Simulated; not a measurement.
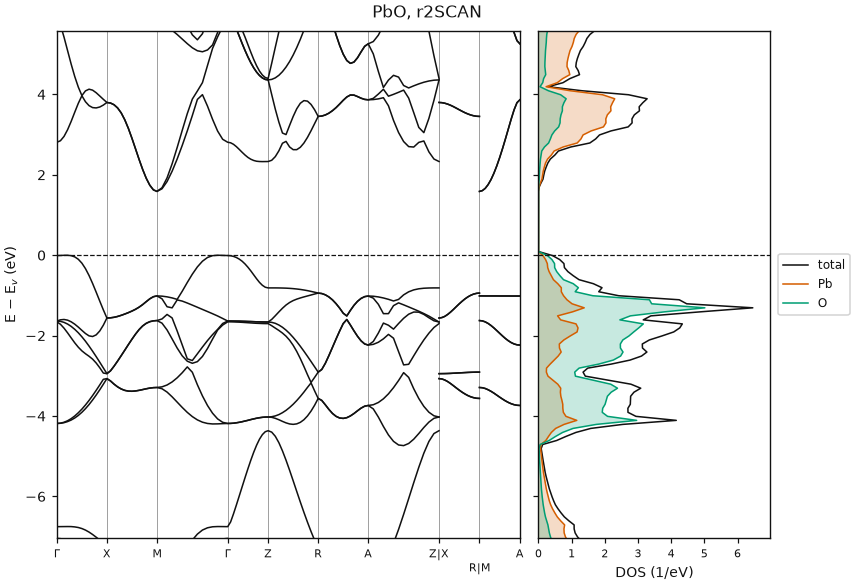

Band structure and density of states. Energies are counted from the top of the valence band. The partial curves are projected on Löwdin-orthogonalised atomic shells.

What lattice type does the k path imply?

A primitive tetragonal lattice: the path Γ–X–M–Γ–Z–R–A–Z|X–R|M–A runs through the special points of its Brillouin zone.

The material is PbO, space group P4/nmm (No. 129), 4 atoms in the cell.

Computed with an electronic-structure code: DFT r2SCAN, scalar-relativistic, plane waves, PAW, no spin polarisation, 8×8×6 k mesh, Gaussian smearing of 0.02 eV.

Read off the fundamental gap and say whether it is direct.

A semiconductor. The gap along this path is 1.59 eV and indirect, from the valence-band top between M and Γ to the conduction-band bottom at M; the smallest direct gap is 2.60 eV, at M.

How much do the top valence band and the lowest conduction band disperse along the path?

The top valence band spans 1.6 eV and the lowest conduction band 2.4 eV.

The atoms aren't at rest in this cell (largest force 0.4 eV/Å), so the relaxed material can differ. Spin-orbit coupling is left out, which matters for Pb.

The r2SCAN single point behind this (4 atoms in its input) took 69 s of wall time on one thread of Arm Neoverse V2, with a peak memory of 0.59 GiB. The command was `dft run input.yaml --threads 1 --pin off --max-ram 2560MiB --backend cpu --events-out ev --progress --plain --runs-dir out`. The host was shared, so the time is rough. The program was a development build.
